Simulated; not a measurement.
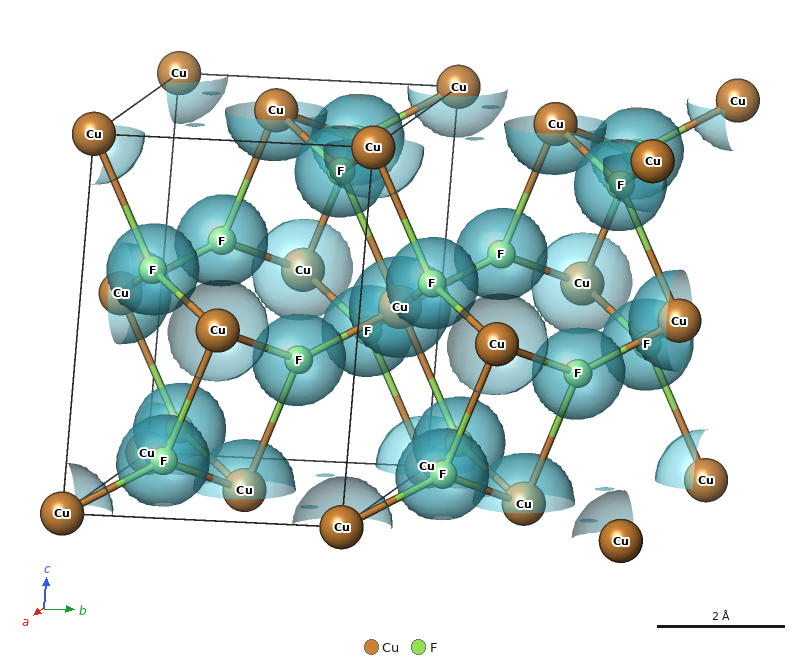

Figure. CuF2. Isosurface of the valence pseudo-density at 1 e/Å³ (cyan), seen slightly off an axis. Sticks mark near contacts.

Space group P2₁/c; spin-polarised.

All numbers below come from an electronic-structure code, DFT PBEsol, scalar-relativistic, plane waves, PAW.

The density is the valence pseudo-density of a PAW calculation; it isn't the true density close to the nuclei.

How is the density connected at this value?

At this value the density breaks into separate islands; it holds about 80 % of the electrons treated as valence (semicore included). It bridges none of the near contacts. It is pinched off along the shortest Cu–F (1.90 Å) contacts. On the grid the lowest density along these lines, outside the cores, is 0.63 e/Å³ (Cu–F, 1.90 Å).

Timing: the PBEsol cell relaxation behind this (12 atoms in its input) needed 77 s on 4 threads of Intel Xeon 6975P-C (Granite Rapids), with a peak memory of 1.1 GiB. The host was shared with other jobs. The program was a development build.
